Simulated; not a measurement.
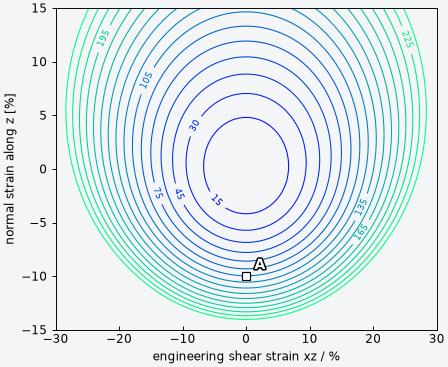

CdS₂ (Pa-3, No. 205; 12 atoms in the cell). 
- The energy is mapped over two homogeneous strains (x, y and z along the cube axes).
- First axis: engineering shear strain xz. Second axis: normal strain along z.
- Nothing is relaxed (fractional coordinates fixed).
- The grid has 7 × 7 points; 28 points were computed and 21 follow by symmetry.
- Points are written as (first, second).
- Energies: meV/atom, counted from the lowest grid point.
- The band gap closes in part of the range.
- All numbers below come from an electronic-structure code, DFT LDA, scalar-relativistic, plane waves, PAW. Settings: cutoff 420 eV, k-mesh 6×6×6, gaussian smearing 0.05 eV, no spin polarisation.

In the figure: contour lines labelled in meV/atom (none above 240), the point A. Between grid points the surface is interpolated.

Which way does the force act at A, and how strong is it?

A, at (0 %, −10 %), is not a stationary point. The computed force is nearly zero along engineering shear strain xz and 25 meV/atom for each 1 % towards larger values of normal strain along z.

Time and hardware: the run behind this (12 atoms in its input) took 9.1 min on 4 threads of Arm Neoverse V2. The command was `dft run input.yaml --threads 4 --pin off --max-ram 8192MiB --backend cpu --events-out ev --progress --plain --runs-dir out`. The host was shared, so the time is rough. The program was a development build.
